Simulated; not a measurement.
Convergence test: the density cutoff is varied and all else is held.
Cu (I4/mmm, 1 atom in the cell); DFT PBE, scalar-relativistic, plane waves, PAW; cutoff 420 eV, 20×20×20 k-mesh, Gaussian smearing of 0.1 eV.
ΔE is the free energy less its value at the largest setting, 3780 eV.
Dashed lines or grey bands mark the tolerance: 1 meV/atom and 0.1 GPa.
On logarithmic panels, open markers lie below the reference value and filled ones above.
Values: 840 eV, 1260 eV, 1680 eV and 3780 eV.

**How do the results converge (to 1 meV/atom and 0.1 GPa)?**

The free energy is within 1 meV/atom of the largest setting's value from 1260 eV on. It is off by 14 meV/atom at 840 eV (always below it). The pressure is within 0.1 GPa of the largest setting's value from 1260 eV on. It is 8.58 GPa at 840 eV and 7.29 GPa at 3780 eV.

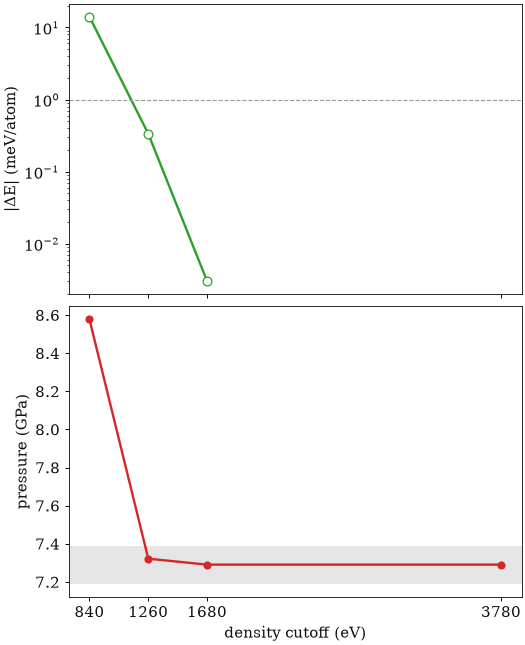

Cost: 4 timed runs behind this (PBE single point) took 4.7 to 17 s of wall time each, on one thread of AMD EPYC (Zen 3) or Arm Neoverse V2. The hosts were shared, so the times are rough. The program was a development build.
